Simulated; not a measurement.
System: PtTe, space group R-3m (No. 166), 4 atoms in the primitive cell.

```cif
data_structure
_symmetry_space_group_name_H-M 'P 1'
_symmetry_Int_Tables_number 1
_cell_length_a 7.0431
_cell_length_b 7.0431
_cell_length_c 7.0431
_cell_angle_alpha 32.682
_cell_angle_beta 32.682
_cell_angle_gamma 32.682
_cell_volume 90.60
loop_
_atom_site_label
_atom_site_type_symbol
_atom_site_fract_x
_atom_site_fract_y
_atom_site_fract_z
_atom_site_occupancy
Pt1 Pt 0.12967 0.12967 0.12967 1
Pt2 Pt 0.87033 0.87033 0.87033 1
Te1 Te 0.40200 0.40200 0.40200 1
Te2 Te 0.59800 0.59800 0.59800 1
```

PBEsol, built-in PAW, no spin polarisation, no spin-orbit coupling, 8×8×8 k mesh, 420 eV cutoff, Fermi-Dirac smearing of 0.05 eV.

What does the calculation give for the electronic structure? The path is Γ–L–B1|B–Z–Γ–X|Q–F–P1–Z|L–P.

A metal: 4 bands cross the Fermi level along this path. Bands cross the Fermi level on Γ–L, L–B1, B–Z, Z–Γ, Γ–X, P1–Z and L–P, and not on Q–F and F–P1. At Γ the nearest levels lie 1.75 eV below and 0.69 eV above the Fermi level.

Spin-orbit coupling is left out, which matters for Pt and Te. The PAW data sets were made with another functional. In reduced coordinates of the cell that was run, L is (0.5, 0, 0), B1 is (0.5, 0.186, −0.186), B is (0.814, 0.5, 0.186), Z is (0.5, 0.5, 0.5), X is (0.343, 0, −0.343), Q is (0.657, 0.343, 0), F is (0.5, 0.5, 0), P1 is (0.657, 0.657, 0.186) and P is (0.814, 0.343, 0.343).

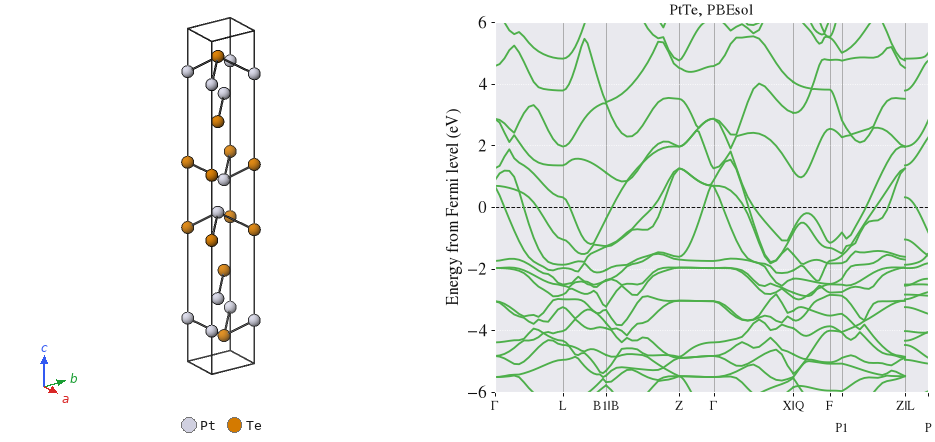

Band structure, beside the structure. Energies are counted from the Fermi level.

Timing: the PBEsol band structure behind this (4 atoms in its input) took 11 s on 2 threads of Intel Xeon Platinum 8259CL (Skylake/Cascade Lake), with a peak memory of 0.56 GiB. Command: `dft run input.yaml --threads 2 --pin off --max-ram 5632MiB --backend cpu --events-out ev --progress --plain --runs-dir out`. The host was shared, and the program was a development build.
